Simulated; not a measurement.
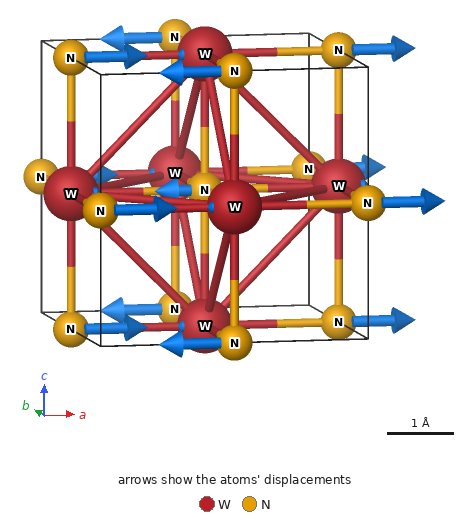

One vibrational mode of crystalline W₃N₄ at the zone centre. Displacements are drawn as blue arrows; their common scale and sign are arbitrary. Style: ball-and-stick. Shown: the cell of the calculation, slightly off an axis.

All numbers below come from an electronic-structure code, DFT LDA, scalar-relativistic, plane waves, PAW.

Input file:
```yaml
crystal:
  lattice:
    - [4.1574096498, 0.0, 0.0]
    - [0.0, 4.1574096498, 0.0]
    - [0.0, 0.0, 4.1574096498]
  atoms:
    - { symbol: W, position: [0.5, 0.5, 0.0] }
    - { symbol: W, position: [0.0, 0.5, 0.5] }
    - { symbol: W, position: [0.5, 0.0, 0.5] }
    - { symbol: "N", position: [0.5, 0.5, 0.5] }
    - { symbol: "N", position: [0.5, 0.0, 0.0] }
    - { symbol: "N", position: [0.0, 0.5, 0.0] }
    - { symbol: "N", position: [0.0, 0.0, 0.5] }
basis:
  ecutwfc: 420
kpoints:
  mp_grid: { grid: [8, 8, 8] }
hamiltonian:
  xc: lda
scf:
  occupations: { method: fermi_dirac, width: 0.15 }
output:
  eigenvalues: true
phonons:
  method: dfpt
  eigenvectors: true
```

Run as
```bash
dft run input.yaml --threads 2 --pin off --max-ram 7168MiB --backend cpu --events-out ev --progress --plain --runs-dir out
```

The frequencies depend somewhat on the k-mesh and the smearing.

**What mode is this, and where does it lie in the spectrum?**

This is the T₁u mode (triply degenerate; one member of the set is drawn) at 480 cm⁻¹, the highest optical level (2 lower levels are imaginary, so the structure is unstable), infrared-active by symmetry. All motion is along a; it stretches short N–W bonds (2.08 Å); the kinetic energy is shared as N 87 %, W 13 %. In this calculation the crystal has no gap, so free carriers would screen its infrared response.

Cost: a run of the LDA phonon calculation behind this needed 2 min of wall time on 2 threads of Arm Neoverse V1, with a peak memory of 1.3 GiB. The host was shared with other jobs. The program was a development build.
